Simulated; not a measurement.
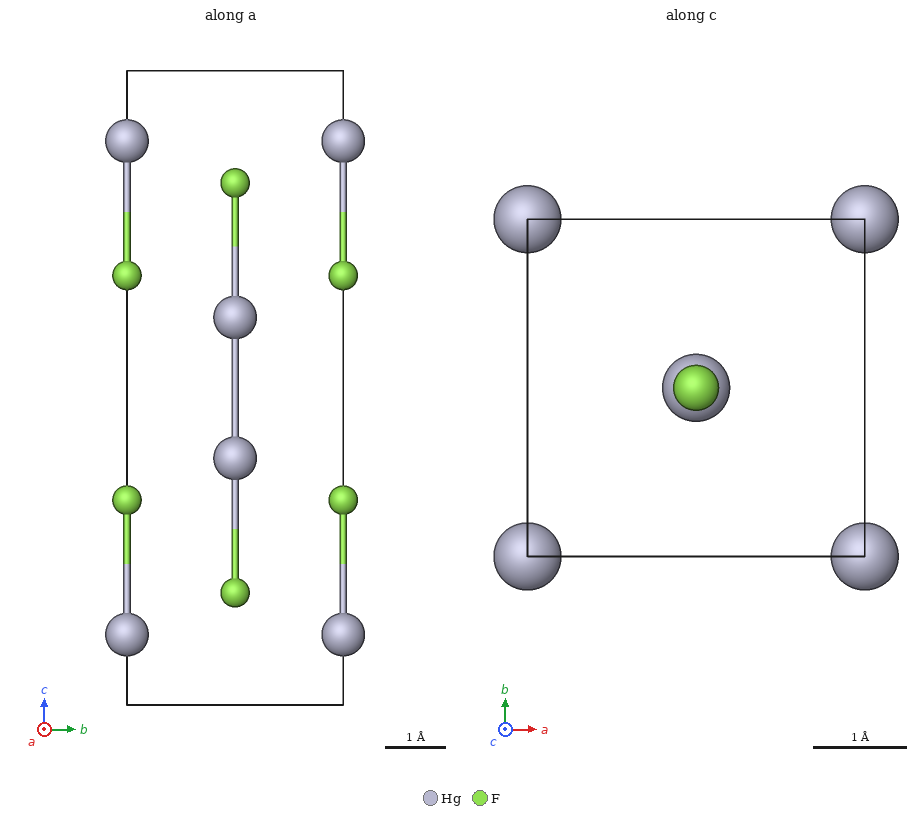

Structure drawing (ball-and-stick), viewed along the a axis and along the c axis. The outline marks the conventional unit cell.

HgF, space group I4/mmm (No. 139), a = 3.66 Å, b = 3.66 Å, c = 10.74 Å, α = 90.00°, β = 90.00°, γ = 90.00°.

Calculation details: unnamed code, DFT PBEsol, scalar-relativistic, plane waves, PAW; 420 eV cutoff, k-points about 0.24 Å⁻¹ apart, Gaussian smearing of 0.05 eV, no spin polarisation.

What does the calculation say: metal or gapped?

Answer. A semiconductor at this level, with a gap of 1.53 eV on the k-mesh (the true edges may lie between mesh points, so the gap can be somewhat smaller).

Give the pressure and its sign.

Answer. The computed pressure is 1.5 GPa (compressed: it would expand). The stress isn't hydrostatic: its largest component is 6.3 GPa in size.

Origin of the cell: a structure as deposited in the Crystallography Open Database. The cell was then strained or its atoms displaced on purpose. The program was used for an electronic-structure calculation on it.

At this level of theory the run's own cell isn't at rest (forces up to 3.1 eV/Å), so its distances can differ from those at equilibrium, the more so the softer the solid.

The PBEsol single point behind this (4 atoms in its input) took 16 s (wall time) on one thread of Arm Neoverse V2, with a peak memory of 0.45 GiB. Launch command: `dft run input.yaml --threads 1 --pin off --max-ram 2560MiB --backend cpu --events-out ev --progress --plain --runs-dir out`. The host was shared with other jobs. The program was a development build.
